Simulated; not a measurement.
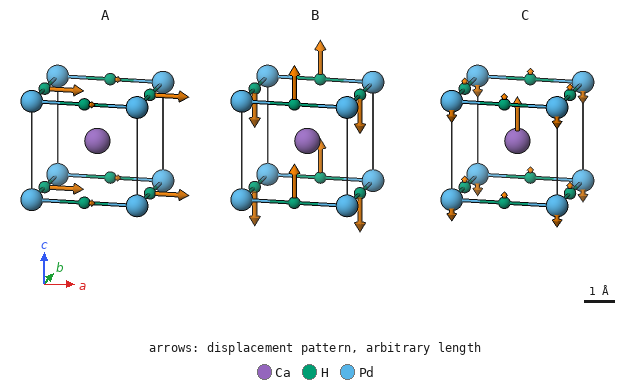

Modes of crystalline CaH2Pd, space group P4/mmm (No. 123), at the zone centre (one member of each degenerate set). Displacements are drawn as orange arrows; their common scale and sign are arbitrary. Style: ball-and-stick. Shown: the cell of the calculation, slightly off an axis. Only the shorter bonds are drawn.

Theory: DFT LDA, scalar-relativistic, plane waves, PAW.

The frequencies depend somewhat on the k-mesh and the smearing.

Which are infrared-active and which Raman-active?

A is E_u, infrared-active by symmetry (853 cm⁻¹). B is B₂u, silent by symmetry (neither infrared- nor Raman-active) (693 cm⁻¹). C is A₂u, infrared-active by symmetry (174 cm⁻¹). The crystal has a centre of inversion, so no mode is both. In a metal the free carriers screen the infrared response.

The LDA phonon run behind this took 3.7 min on one thread of Arm Neoverse V1, with a peak memory of 1.1 GiB. The host was shared, so the time is rough. The program was a development build.
